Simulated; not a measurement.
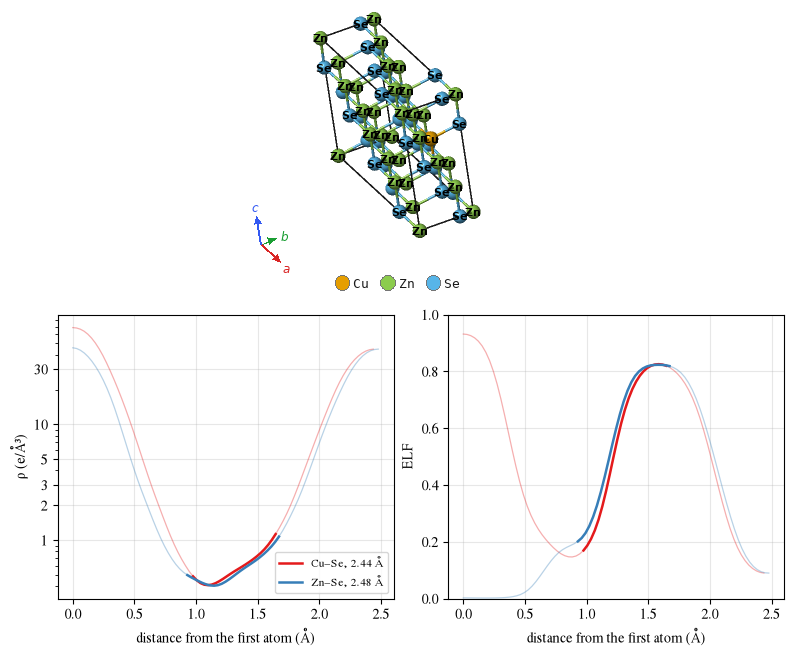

The picture shows: Zn15CuSe16 (cell with a defect). Valence pseudo-density and ELF along straight lines between neighbouring atoms. Thin, pale parts lie inside the atomic spheres. The structure is drawn too.

Spin-polarised.

These are results of DFT PBE, scalar-relativistic, plane waves, PAW, not measurements.

In a PAW calculation such maps are meaningful between the atoms, not at the nuclei.

```
Cu Zn Se
1.0
    -5.73176    5.73176   -5.73176
    -5.73176   -5.73176    5.73176
     5.73176    5.73176    5.73176
Cu Zn Se
1 15 16
Direct
  0.75000 0.75000 0.50000
  0.50020 0.99811 0.50000
  0.50020 0.75000 0.74811
  0.25000 0.25000 0.50000
  0.24792 0.99980 0.74980
  0.25000 0.75000 0.00000
  0.99811 0.50020 0.50000
  0.99980 0.24792 0.74980
  0.99980 0.99980 0.99792
  0.99811 0.75000 0.25020
  0.75000 0.50020 0.74811
  0.75000 0.25000 0.00000
  0.75000 0.99811 0.25020
  0.50189 0.50189 0.00208
  0.50189 0.25208 0.25189
  0.25208 0.50189 0.25189
  0.99553 0.99553 0.74553
  0.75000 0.24997 0.74973
  0.75000 0.99973 0.99997
  0.50027 0.50027 0.75023
  0.49977 0.25003 0.00003
  0.50027 0.00023 0.25027
  0.24997 0.75000 0.74973
  0.25003 0.49977 0.00003
  0.25003 0.25003 0.24977
  0.24997 0.99973 0.50000
  0.99973 0.75000 0.99997
  0.00023 0.50027 0.25027
  0.99973 0.24997 0.50000
  0.75000 0.75000 0.25447
  0.75000 0.50447 0.50000
  0.50447 0.75000 0.50000
```

What can be read from the curves?

Answer. Cu–Se (2.44 Å): ρ is about 0.46 e/Å³ halfway, with its minimum of 0.41 e/Å³ about 1.1 Å from Cu; the ELF is about 0.50 at the midpoint.
Zn–Se (2.48 Å): the density is about 0.44 e/Å³ at the midpoint; the ELF is about 0.60 at the midpoint.

The PBE relaxation behind this (32 atoms in its input) took 1.9 min (wall time) on 8 threads of Arm Neoverse V1, with a peak memory of 4.1 GiB. The command was `dft run input.yaml --threads 8 --pin off --max-ram 16384MiB --backend cpu --events-out ev --progress --plain --runs-dir out`. The host was shared, so the time is rough. The program was a development build.
